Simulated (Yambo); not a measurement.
System: rocksalt AgBr, space group Fm-3m (No. 225), 2 atoms in the primitive cell; cubic a = 5.740 Å. Starting point: LDA, PseudoDojo 0.4.1 SR LDA standard, no spin polarisation, no spin-orbit coupling, 4×4×4 k mesh, 1170 eV cutoff, fixed occupations (Yambo 5.3.0). Many-body step: HF with cutoff of exchange and Vxc 86 Ry.

In LDA the smallest gap over these k points is 0.38 eV, with direct gaps of 2.31 eV at Γ and 3.50 eV at L.

What does HF give?

Over the k points that were corrected, the smallest gap goes from 0.38 eV in LDA (L to Γ) to 9.05 eV in HF (L to Γ), a change of +8.67 eV. Counted from the valence top, the lowest empty level moves by +8.67 eV at Γ and +8.73 eV at L: a spread of 0.06 eV on a mean of 8.70 eV, so one scissor shift describes this level well. Only two empty levels a point were corrected, so a higher one could drop under them. The top filled level also moves against the valence top, by +0.86 eV at Γ.

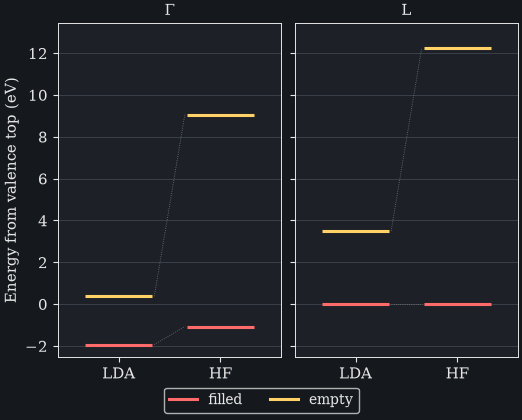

Levels at Γ and L in LDA and in HF, each set counted from its own valence top. Only the states that were corrected are drawn, so degenerate partners can be missing.

| k point | LDA direct gap (eV) | HF direct gap (eV) |
| --- | --- | --- |
| Γ | 2.31 | 10.13 |
| L | 3.50 | 12.23 |

Hartree-Fock has no screening and overstates gaps by far. The k mesh is coarse (spacing up to 0.47 Å⁻¹), so the values aren't converged. Spin-orbit coupling is left out, which matters for Br.

Time and hardware: the Yambo run behind this (2 atoms in its input) took 1.5 s of wall time on one thread of Intel Xeon 6975P-C (Granite Rapids). The host was shared, so the time is rough. The ground-state run before it isn't counted.
